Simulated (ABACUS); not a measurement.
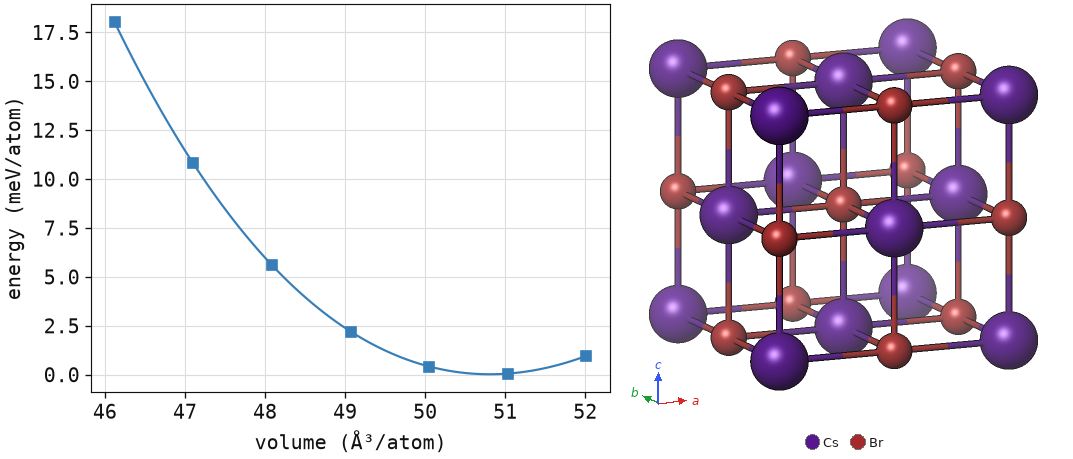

The figure shows the energy against volume for CsBr, space group Fm-3m (No. 225). The conventional cell is drawn beside the plot.

The given structure:
```
Cs Br
1.0
     0.00000    3.66104    3.66104
     3.66104    0.00000    3.66104
     3.66104    3.66104    0.00000
Cs Br
1 1
Direct
  0.00000 0.00000 0.00000
  0.50000 0.50000 0.50000
```

Method: DFT in plane waves or numerical atomic orbitals with pseudopotentials, no spin polarisation; energies at scaled volumes of the given cell, shape and fractions fixed, counted from the fit's minimum, third-order Birch-Murnaghan fit (ABACUS 3.10.1). Level: PBE.

k mesh 6×6×6; occupations Fermi–Dirac; smearing width 0.05 eV; potentials PseudoDojo NC SR 0.4.1 PBE standard; wave cutoff 1361 eV; density cutoff 5442 eV; program settings basis DZP.

This calculation gives: equilibrium volume 50.81 Å³/atom and bulk modulus 11.0 GPa.

Now Cs is replaced by Tl on all its sites, which gives TlBr in the same structure. The second calculation uses k mesh 7×7×7. What happens?

The equilibrium volume falls from 50.81 to 39.32 Å³/atom (−23 %) and the bulk modulus rises from 11.0 to 17.0 GPa (+55 %).

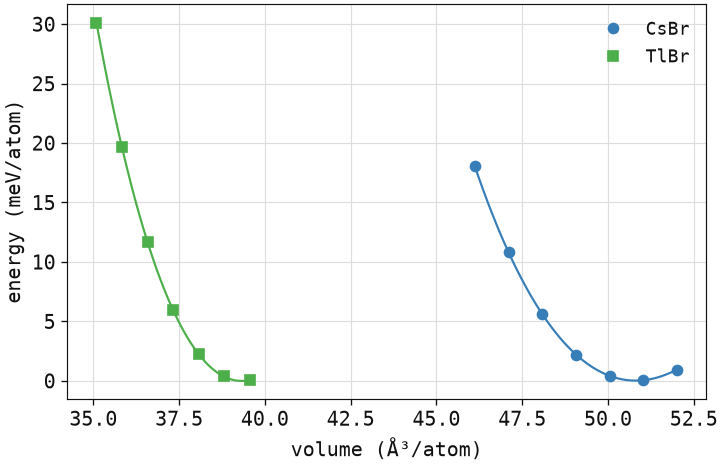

The two results together.

For CsBr, limits of the calculation: home made orbitals.

For TlBr, limits of the calculation: home made orbitals; spin-orbit coupling left out, heavy elements.

V0 and the bulk modulus come from third-order Birch–Murnaghan fits.

Cost: 16 timed runs behind this (PBE equation of state; inputs of 2 atoms) took 3.4 to 40 s of wall time each (median 5.6 s), on 4 MPI ranks of Intel Xeon at 2.6 GHz (Ice Lake). Launch command: `OMP_NUM_THREADS=1 mpirun -np 4 abacus > log`. The hosts were shared, so the times are rough.
